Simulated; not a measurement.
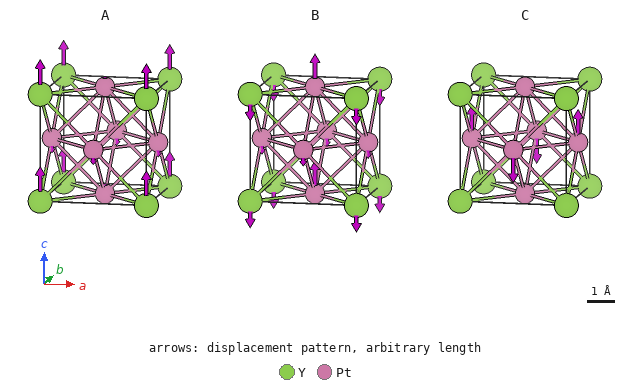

Modes of solid YPt3 at 0.98 times its rest volume, space group Pm-3m (No. 221), at the zone centre (one member of each degenerate set). The purple arrows are the displacements of the atoms (eigenvector over the root of the mass), of arbitrary overall length and sign. A ball-and-stick model of the cell of the calculation, seen slightly off an axis.

Method: DFT PBEsol, scalar-relativistic, plane waves, PAW.

The frequencies depend somewhat on the k-mesh and the smearing.

Which are infrared-active and which Raman-active?

A is T₁u, infrared-active by symmetry (212 cm⁻¹). B is T₁u, infrared-active by symmetry (133 cm⁻¹). C is T₂u, silent by symmetry (neither infrared- nor Raman-active) (129 cm⁻¹). The crystal has a centre of inversion, so no mode is both. In a metal the free carriers screen the infrared response.

The PBEsol phonon run behind this took 3.1 min of wall time on one thread of Arm Neoverse V2, with a peak memory of 1.7 GiB. The host was shared, so the time is rough. The program was a development build.
